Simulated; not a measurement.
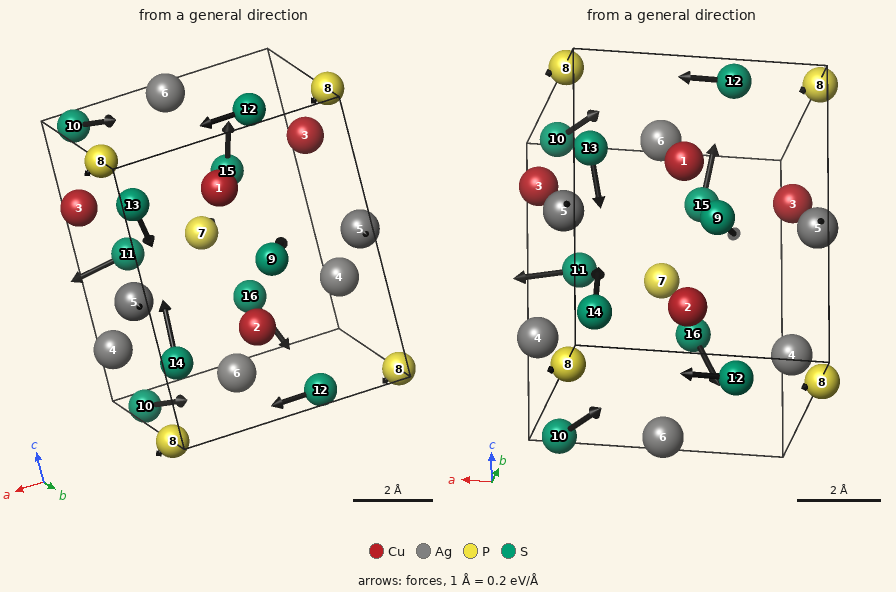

View from two general directions, drawn as a spheres-only model. The parallelepiped is the simulation cell. The arrows are the computed forces on the atoms.

System: Cu3Ag3P2S8. Run with an electronic-structure code, DFT, PBE with spin-orbit coupling, plane waves, PAW and these settings: plane-wave cutoff 420 eV, a 4×4×4 grid in reciprocal space, Fermi-Dirac smearing of 0.02 eV, no moments seeded, so the run stays non-magnetic, spinor wavefunctions.

Is the structure at a minimum of the energy?

Answer. No. The atoms still feel forces of up to about 0.26 eV/Å, far above a usual threshold of 0.01 to 0.03 eV/Å.

The cell started as a structure listed in the Materials Project. Earlier steps of the study may have refined or changed the cell and positions. An electronic-structure calculation with the program was run on it.

Cost: the run behind this (16 atoms in its input) needed 63 s (wall time) on one NVIDIA H100 GPU, with 2 threads of AMD EPYC 7R13 (Zen 3). The host was shared, so the time is rough. The program was a development build.
